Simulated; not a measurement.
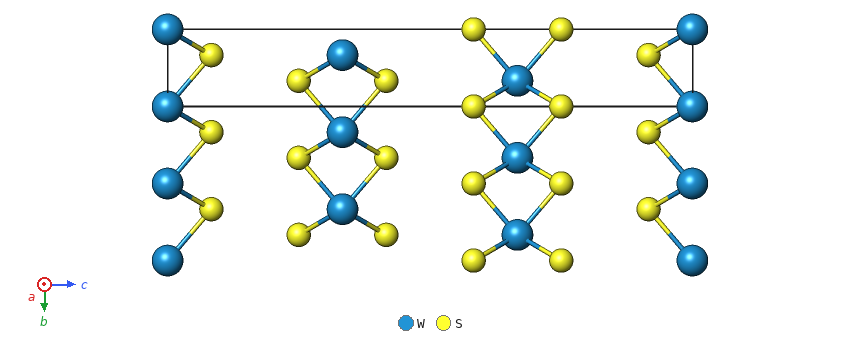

Projection along an edge of the hexagonal mesh, stacking direction c to the right. Every atom sits on one of the three columns of the mesh; call them A, B, C in the order in which they first turn up. The sequence starts with the first layer at or above the cell's origin.

System WS₂; source of the atomic positions: a calculation's input that goes back to an entry of the Crystallography Open Database (an earlier step may have relaxed or displaced it).

> Read off the stacking sequence over one period.

W(A) – S(B) – S(C) – W(B) – S(C) – S(A) – W(C) – S(A) – S(B) (nine layers in 18.71 Å).

> How are the S layers alone stacked?

S layers alone: BCCAAB, a sequence in which some neighbouring layers lie directly above each other.

> Which positions between or in the S layers do the other atoms fill?

W: three trigonal-prismatic sites in each hexagonal cell. Three of the six gaps between S layers are empty, 3.11 Å wide.

> What short polytype symbol fits?

Polytype symbol 3R, the symbol of a layered MX2 polytype (number of slabs in the repeat and lattice).

Heights of the layers:

| layer | atoms (column) | height (Å) | to next (Å) |
| --- | --- | --- | --- |
| 1 | W(A) | 0.00 | 1.55 |
| 2 | S(B) | 1.55 | 3.11 |
| 3 | S(C) | 4.66 | 1.56 |
| 4 | W(B) | 6.23 | 1.56 |
| 5 | S(C) | 7.79 | 3.11 |
| 6 | S(A) | 10.90 | 1.56 |
| 7 | W(C) | 12.46 | 1.56 |
| 8 | S(A) | 14.02 | 3.11 |
| 9 | S(B) | 17.14 | 1.57 |

The HSE06 single point behind this (3 atoms in its input) took 8.1 s of wall time on 4 threads of Intel Xeon 6975P-C (Granite Rapids). Command: `dft run input.yaml --threads 4 --pin off --max-ram 3686MiB --backend cpu --events-out ev --progress --plain --runs-dir out`. The host was shared, and the program was a development build.
